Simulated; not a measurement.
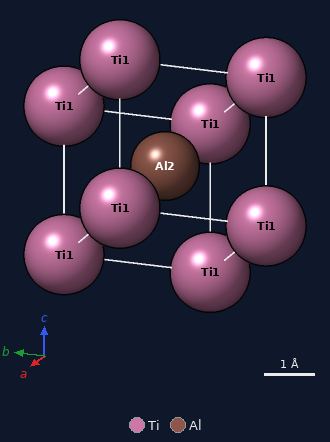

The structure (spheres-only view of the cell of the calculation, seen at an oblique angle; atoms are numbered from 1 in the order of the input). An atom can appear more than once, as a periodic image.

**What a change does: single-point calculation on TiAl**

System: TiAl (Pm-3m, 2 atoms in the cell).
Method of run A: Kohn-Sham DFT of a periodic cell, B3LYP, built-in PAW, no spin polarisation.

The structure derives from a Materials Project entry. Text and figures count atoms from 1; the logs count them from 0 in places.

## The input, run A
```yaml
crystal:
  lattice:
    - [3.179064, 0.0, 0.0]
    - [0.0, 3.179064, 0.0]
    - [0.0, 0.0, 3.179064]
  atoms:
    - { symbol: Ti, position: [0.0, 0.0, 0.0] }
    - { symbol: Al, position: [0.5, 0.5, 0.5] }
hamiltonian:
  xc: b3lyp
  pseudopotentials: { kind: paw }
kpoints:
  mp_grid: { grid: [4, 4, 4] }
scf:
  occupations: { method: fermi_dirac, width: 0.05 }
output:
  forces: true
  stress: true
  eigenvalues: true
```

Hardware: 1 × NVIDIA H100 80GB HBM3, 2 threads of AMD EPYC (Zen 3), 1656 GiB of memory available, shared host.

## Output, shortened to warnings, some set-up lines, iterations and results (run A)
```
Warning: output.stress: scf.convergence.dr2_threshold = 1e-7 eV (the SCF's general default) is looser than the 2e-10 eV advised for a printed stress (1e-10 eV for each atom of the cell: 2). What an SCF threshold leaves in a stress goes as its square root, and in the free energy as the threshold itself, and one threshold admits the most on a small cell: of the crystals measured, under no hybrid …
Warning: output.stress: scf.exx.energy_threshold = 1e-6 eV is looser than the 2e-8 eV advised for a stress under a hybrid functional (1e-8 eV for each atom of the cell: 2). Every SCF of the exchange loop can meet its threshold on dr2 while the loop round them stops early: no threshold on dr2 bounds what that leaves in the stress. Set scf.exx.energy_threshold to 2e-8 eV or tighter. The threshold …
Basis set: ecut = 420 eV, 619 PW (Γ), exchange–correlation on 48×48×48 points (8 copies of the dense FFT grid, shifted against one another)
Symmetry: 48 space group operations
k-points: 10 of 64
Initial density: superposition of atomic densities (neutral atoms: chi_scale 0, normalization atom), corrected by the library's trained network
[...]
SCF iter   1: F=—  HF=-3045.452105 eV  |F-HF|=—  |Δ(HF+E_count)|=         —  Δρ=1.15e-2  dr2=5.47e-2  ethr=1.77e-3  ⟨swp⟩=5.8  Hψ=496  notcnv=0
SCF iter   2: F=—  HF=-3045.445064 eV  |F-HF|=—  |Δ(HF+E_count)|=   7.04e-3  Δρ=7.39e-3  dr2=2.47e-2  ethr=3.65e-4  ⟨swp⟩=2.2  Hψ=239  notcnv=0  defer=1
SCF iter   3: F=—  HF=-3045.441919 eV  |F-HF|=—  |Δ(HF+E_count)|=   3.15e-3  Δρ=1.26e-3  dr2=7.77e-4  ethr=5.14e-6  ⟨swp⟩=3.2  Hψ=534  notcnv=0
SCF iter   4: F=—  HF=-3045.441800 eV  |F-HF|=—  |Δ(HF+E_count)|=   1.19e-4  Δρ=4.23e-4  dr2=7.52e-5  ethr=5.14e-6  ⟨swp⟩=2.7  Hψ=212  notcnv=0
SCF iter   5: F=—  HF=-3045.441813 eV  |F-HF|=—  |Δ(HF+E_count)|=   1.33e-5  Δρ=2.00e-4  dr2=1.93e-5  ethr=5.01e-7  ⟨swp⟩=4.4  Hψ=271  notcnv=0
[... 17 lines ...]
SCF iter   2: F=—  HF=-3046.179027 eV  |F-HF|=—  |Δ(HF+E_count)|=   7.55e-6  Δρ=8.60e-5  dr2=2.07e-6  ethr=1.74e-7  ⟨swp⟩=3.1  Hψ=234  notcnv=0
SCF iter   3: F=—  HF=-3046.179027 eV  |F-HF|=—  |Δ(HF+E_count)|=   4.38e-7  Δρ=3.31e-5  dr2=1.81e-7  ethr=1.20e-8  ⟨swp⟩=3.2  Hψ=230  notcnv=0
SCF iter   4: F=—  HF=-3046.179027 eV  |F-HF|=—  |Δ(HF+E_count)|=   1.56e-8  Δρ=1.69e-5  dr2=1.07e-7  ethr=1.15e-9  ⟨swp⟩=4.3  Hψ=371  notcnv=0
SCF iter   5: F=-3046.179027 eV  HF=-3046.179027 eV  |F-HF|=2.37e-9  |Δ(HF+E_count)|=   3.58e-8  Δρ=3.49e-6  dr2=3.45e-9  ethr=6.95e-10  ⟨swp⟩=3.1  Hψ=213  notcnv=0
SCF 3 converged in 5 iterations: F = -3046.179027 eV  dr2 = 3.45e-9
  Residual-converged pass: ⟨swp⟩=3.4  Hψ=249  notcnv=0  max |occ|·‖R‖ = 2.4e-6 eV (tolerance 2.4e-6 eV)  dr2=2.51e-9  dr2_onsite=4.89e-10  max |Δocc| = 1.1e-11
hybrid outer 2: dexx = +3.050e-6 eV, tail = 1.74e-8 eV, Δε = 8.66e-3 eV (about 2.93e-4 eV left of the loop's levels)
hybrid SCF converged: 2 outer / 16 inner (+8 warm-up), last move |dexx| = 3.05e-6 eV, tail = 1.74e-8 eV
Stability not checked: this state was not tested for a lower state beside it, because the functional holds exact exchange (a hybrid, or Hartree-Fock), whose exchange loop this test does not read (fock_operator; see scf.lower_state_search)
Free energy (F): -3046.179027 eV
Frozen-core exchange: fock
Harris-Foulkes:  -3046.179027 eV  (|F-HF|=2.37e-9)
Internal energy: -3046.167726 eV  (E = F + TS)
E sigma→0 (E₀):  -3046.173377 eV
Entropy (-TS):   -0.011302 eV (-5.651 meV/atom)
Fermi energy:    11.773716 eV
--- Per-component energies (eV) ---
  E_band       = -191.184194
  E_kinetic    = 296.373056
  E_local      = -1015.172612  (includes V_loc(G=0)·N_el)
  E_nonlocal   = 17.955707
  E_hartree    = 430.098149
  E_xc         = -111.980308
  E_vxc        = -122.639015  (∫ρ·V_xc dr)
  E_exx        = -39.089055  (= α·E_x^exact, valence–valence)
  E_paw        = -1510.322857  (= ΣΔE_a)
  E_vpaw       = -149.717732  (= ΣTr[D̂ρ^β])
  E_aug_tail   = 0.000118  (compensation charges beyond the density's cutoff)
  E_ewald      = -1113.913820
  E_core_change = -0.116097  (= ΣΔE_core)
  E_smearing   = -0.011302  (= −TS)
  E_closure    = -0.000006  (closes the sum)
  Σ components = -3046.179027   (vs F -3046.179027, Δ=0.00e0)
--- Forces (eV/Å), atoms counted from 1 ---
  atom   1  Ti     0.00000000     0.00000000     0.00000000
  atom   2  Al     0.00000000     0.00000000     0.00000000
  max |Σ_I F_I| component: 4.47e-30 eV/Å
--- Stress (GPa, compression-positive) ---
        1.695404      -0.000000       0.000000
       -0.000000       1.695404       0.000000
        0.000000       0.000000       1.695404
  P = ⅓ Tr σ = 1.6954 GPa (16.954 kbar)
```

Run B used a changed input.

## The two runs side by side

| quantity | run A | run B |
| --- | --- | --- |
| outcome | converged | converged |
| free energy per atom (eV) | −1523.0895 | −1505.0725 |
| energy per atom, smearing taken to zero (eV) | −1523.0867 | −1505.0698 |
| gap on the mesh (eV) | 0.00 | 0.00 |
| pressure (GPa) | 1.70 | −3.18 |
| largest force (eV/Å) | 0.000 | 0.000 |
| SCF iterations | 24 | 32 |
| irreducible k-points | 10 | 10 |
| plane waves at Γ | 619 | 619 |
| wall time (shared host) | 42 s | 39 s |

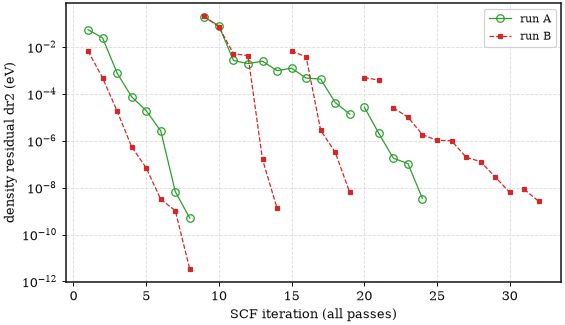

Convergence of the two runs: density residual dr2 against the SCF iteration. A break in a curve parts two SCF passes. Run A takes 24 iterations in all, and run B takes 32.

What was changed in the input?

The change (lines with − go, lines with + come):
```diff
-  xc: b3lyp
+  xc: { exchange: pbesol, correlation: pbesol, exx: { coeff: 0.25 } }
```

The total energies belong to different methods, so their difference says nothing on which is more stable or more accurate. The pressure goes from 1.70 to −3.18 GPa. The SCF takes 32 iterations against 24.

## Output, shortened to warnings, some set-up lines, iterations and results (run B)
```
Warning: output.stress: scf.convergence.dr2_threshold = 1e-7 eV (the SCF's general default) is looser than the 2e-10 eV advised for a printed stress (1e-10 eV for each atom of the cell: 2). What an SCF threshold leaves in a stress goes as its square root, and in the free energy as the threshold itself, and one threshold admits the most on a small cell: of the crystals measured, under no hybrid …
Warning: output.stress: scf.exx.energy_threshold = 1e-6 eV is looser than the 2e-8 eV advised for a stress under a hybrid functional (1e-8 eV for each atom of the cell: 2). Every SCF of the exchange loop can meet its threshold on dr2 while the loop round them stops early: no threshold on dr2 bounds what that leaves in the stress. Set scf.exx.energy_threshold to 2e-8 eV or tighter. The threshold …
Basis set: ecut = 420 eV, 619 PW (Γ), exchange–correlation on 48×48×48 points (8 copies of the dense FFT grid, shifted against one another)
Symmetry: 48 space group operations
k-points: 10 of 64
Initial density: superposition of atomic densities (neutral atoms: chi_scale 0, normalization atom), corrected by the library's trained network
[...]
SCF iter   1: F=—  HF=-2998.995497 eV  |F-HF|=—  |Δ(HF+E_count)|=         —  Δρ=5.32e-3  dr2=6.72e-3  ethr=1.77e-3  ⟨swp⟩=6.1  Hψ=511  notcnv=0
SCF iter   2: F=—  HF=-2998.993945 eV  |F-HF|=—  |Δ(HF+E_count)|=   1.55e-3  Δρ=1.58e-3  dr2=4.83e-4  ethr=3.34e-6  ⟨swp⟩=3.1  Hψ=532  notcnv=0
SCF iter   3: F=—  HF=-2998.993913 eV  |F-HF|=—  |Δ(HF+E_count)|=   3.27e-5  Δρ=3.56e-4  dr2=1.85e-5  ethr=3.22e-6  ⟨swp⟩=3.2  Hψ=229  notcnv=0
SCF iter   4: F=—  HF=-2998.993922 eV  |F-HF|=—  |Δ(HF+E_count)|=   9.12e-6  Δρ=3.89e-5  dr2=5.58e-7  ethr=1.23e-7  ⟨swp⟩=4.0  Hψ=257  notcnv=0
SCF iter   5: F=—  HF=-2998.993922 eV  |F-HF|=—  |Δ(HF+E_count)|=   3.36e-8  Δρ=1.36e-5  dr2=6.95e-8  ethr=3.72e-9  ⟨swp⟩=3.6  Hψ=246  notcnv=0
[... 28 lines ...]
SCF iter   9: F=-3010.144947 eV  HF=-3010.144947 eV  |F-HF|=3.38e-9  |Δ(HF+E_count)|=   7.94e-8  Δρ=5.70e-6  dr2=6.28e-9  ethr=1.63e-11  ⟨swp⟩=4.8  Hψ=326  notcnv=0
SCF 5 converged in 9 iterations: F = -3010.144947 eV  dr2 = 6.28e-9
SCF iter   1: F=—  HF=-3010.144949 eV  |F-HF|=—  |Δ(HF+E_count)|=         —  Δρ=8.68e-6  dr2=8.51e-9  ethr=5.42e-9  ⟨swp⟩=3.5  Hψ=275  notcnv=0
SCF iter   2: F=-3010.144949 eV  HF=-3010.144949 eV  |F-HF|=1.41e-9  |Δ(HF+E_count)|=   1.24e-8  Δρ=5.54e-6  dr2=2.60e-9  ethr=4.28e-11  ⟨swp⟩=4.4  Hψ=256  notcnv=0
SCF 6 converged in 2 iterations: F = -3010.144949 eV  dr2 = 2.60e-9
  Residual-converged pass: ⟨swp⟩=2.5  Hψ=202  notcnv=0  max |occ|·‖R‖ = 2.4e-6 eV (tolerance 2.4e-6 eV)  dr2=2.60e-9  dr2_onsite=1.40e-9  max |Δocc| = 2.7e-14
hybrid outer 5: dexx = +1.943e-8 eV, tail = 8.12e-9 eV, Δε = 3.50e-4 eV (about 1.15e-4 eV left of the loop's levels), ΔF = 9.99e-30 eV/Å (tail 3.38e-30)
hybrid SCF converged: 5 outer / 24 inner (+8 warm-up), last move |dexx| = 1.94e-8 eV, tail = 8.12e-9 eV
Stability not checked: this state was not tested for a lower state beside it, because the functional holds exact exchange (a hybrid, or Hartree-Fock), whose exchange loop this test does not read (fock_operator; see scf.lower_state_search)
Free energy (F): -3010.144949 eV
Frozen-core exchange: fock
Harris-Foulkes:  -3010.144949 eV  (|F-HF|=1.41e-9)
Internal energy: -3010.134210 eV  (E = F + TS)
E sigma→0 (E₀):  -3010.139579 eV
Entropy (-TS):   -0.010739 eV (-5.370 meV/atom)
Fermi energy:    11.482580 eV
--- Per-component energies (eV) ---
  E_band       = -203.463391
  E_kinetic    = 295.690482
  E_local      = -1010.614264  (includes V_loc(G=0)·N_el)
  E_nonlocal   = 17.444479
  E_hartree    = 425.878967
  E_xc         = -106.432674
  E_vxc        = -117.814072  (∫ρ·V_xc dr)
  E_exx        = -48.793047  (= α·E_x^exact, valence–valence)
  E_paw        = -1469.298584  (= ΣΔE_a)
  E_vpaw       = -142.341255  (= ΣTr[D̂ρ^β])
  E_aug_tail   = 0.000120  (compensation charges beyond the density's cutoff)
  E_ewald      = -1113.913820
  E_core_change = -0.095869  (= ΣΔE_core)
  E_smearing   = -0.010739  (= −TS)
  E_closure    = 0.000000  (closes the sum)
  Σ components = -3010.144949   (vs F -3010.144949, Δ=4.55e-13)
--- Forces (eV/Å), atoms counted from 1 ---
  atom   1  Ti     0.00000000     0.00000000     0.00000000
  atom   2  Al     0.00000000    -0.00000000     0.00000000
  max |Σ_I F_I| component: 1.16e-29 eV/Å
--- Stress (GPa, compression-positive) ---
       -3.178236       0.000000       0.000000
       -0.000000      -3.178236       0.000000
        0.000000       0.000000      -3.178236
  P = ⅓ Tr σ = -3.1782 GPa (-31.782 kbar)
```

For both runs: Warnings: the exchange loop's threshold is looser than advised for the stress; the SCF threshold is looser than advised for the printed stress. The k-point mesh may be coarse for a cell of this size, so the results may not be converged. For run A: Points of doubt noted for this run: forces on files of another functional.
